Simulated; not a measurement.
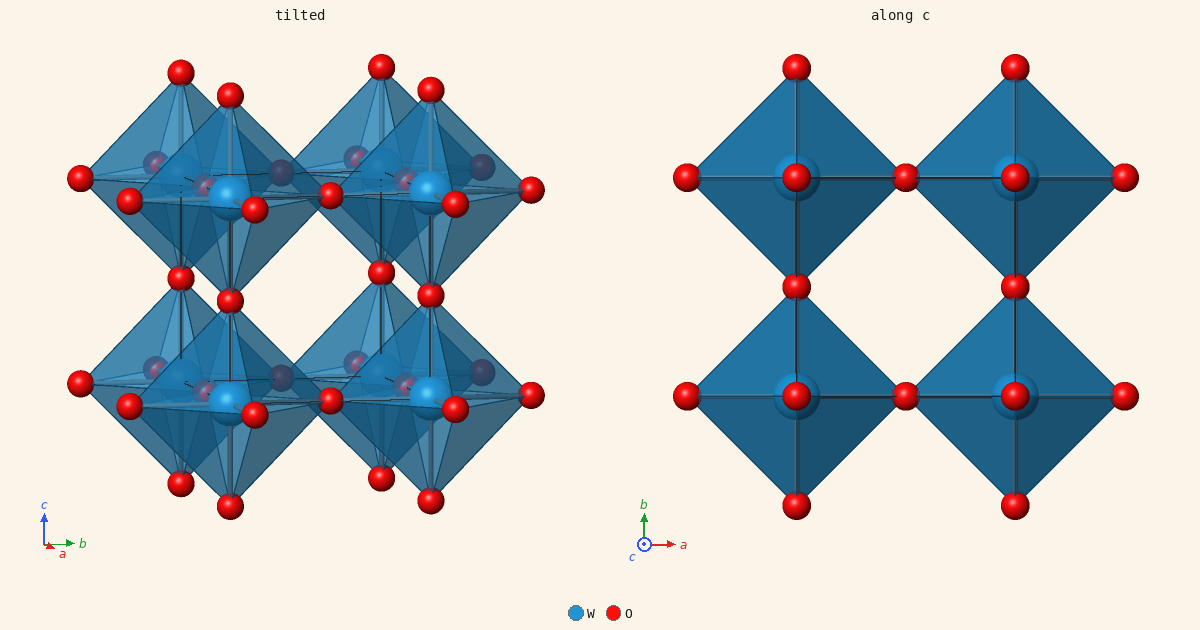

Polyhedral representation of a periodic structure, projected slightly off an axis and along the c axis. One simulation cell is framed, with atoms on its boundary repeated. A few atoms beyond the faces are included.

This input was run:
```yaml
crystal:
  lattice:
    - [3.8261309316, 0.0, 0.0]
    - [0.0, 3.8261309316, 0.0]
    - [0.0, 0.0, 3.8261309316]
  atoms:
    - { symbol: W, position: [0.0, 0.0, 0.0] }
    - { symbol: O, position: [0.0, 0.0, 0.5] }
    - { symbol: O, position: [0.0, 0.5, 0.0] }
    - { symbol: O, position: [0.5, 0.0, 0.0] }
basis:
  ecutwfc: 420
kpoints:
  mp_grid: { grid: [8, 8, 8] }
hamiltonian:
  xc: pbe
scf:
  occupations: { method: gaussian, width: 0.05 }
output:
  forces: true
  stress: true
  eigenvalues: true
  write_density: true
  write_potential: true
  elf: true
  volumetric_format: npy
```
Run as:
```sh
dft run input.yaml --threads 2 --pin off --max-ram 5120MiB --backend cpu --events-out ev --progress --plain --runs-dir out
```

Method used: DFT PBE, scalar-relativistic, plane waves, PAW. It ran with 420 eV cutoff, k-point mesh 8×8×8, Gaussian smearing of 0.05 eV, no spin polarisation.

Question: What is the electronic character?

Answer: A semiconductor at this level, with a gap of 0.63 eV on the k-mesh (the true edges may lie between mesh points, so the gap can be somewhat smaller).

Question: What is the computed pressure?

Answer: The computed pressure is 0.0 GPa, close to zero.

Source of the structure: a structure listed in the Materials Project. Earlier steps of the study may have refined or changed the cell and positions. An electronic-structure calculation with the program was run on it.

The PBE single point behind this (4 atoms in its input) took 1.7 s on 2 threads of Arm Neoverse V1, with a peak memory of 0.33 GiB. The host was shared, so the time is rough. The program was a development build.
